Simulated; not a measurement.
System: Te2Pt (slab).

```xyz
6
Lattice="4.0520 0.0000 0.0000 -2.0260 3.5092 0.0000 0.0000 0.0000 22.8156" Properties=species:S:1:pos:R:3 pbc="T T T"
Te    2.0260    1.1697    7.4819
Pt    0.0000    0.0000    8.8666
Te    0.0000    2.3394   10.2047
Te    2.0260    1.1697   12.6109
Pt    0.0000    0.0000   13.9490
Te    0.0000    2.3394   15.3337
```

These are results of DFT PBE+D3(BJ), scalar-relativistic, plane waves, PAW, not measurements.

Question: What will maps of the valence pseudo-density and electron localisation function show?

Answer: Te–Pt (2.70 Å): the density is about 0.49 e/Å³ at the midpoint; the ELF is about 0.55 at the midpoint.

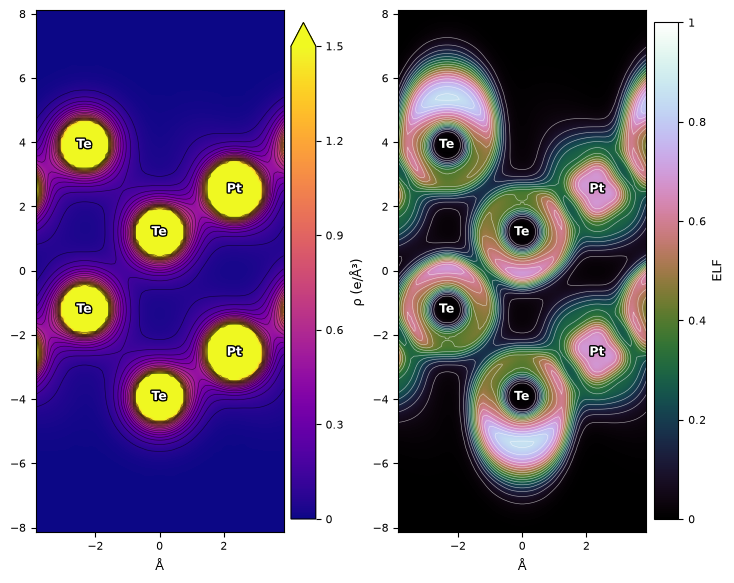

Computed valence pseudo-density and electron localisation function on the (110) plane of the calculation cell, a cut from vacuum to vacuum, in this order. 

The density is the valence pseudo-density of a PAW calculation; it isn't the true density close to the nuclei.

Timing: the PBE+D3(BJ) relaxation behind this (6 atoms in its input) took 2.7 min (wall time) on one thread of Intel Xeon at 2.7 GHz, with a peak memory of 0.62 GiB. The host was shared with other jobs. The program was a development build.
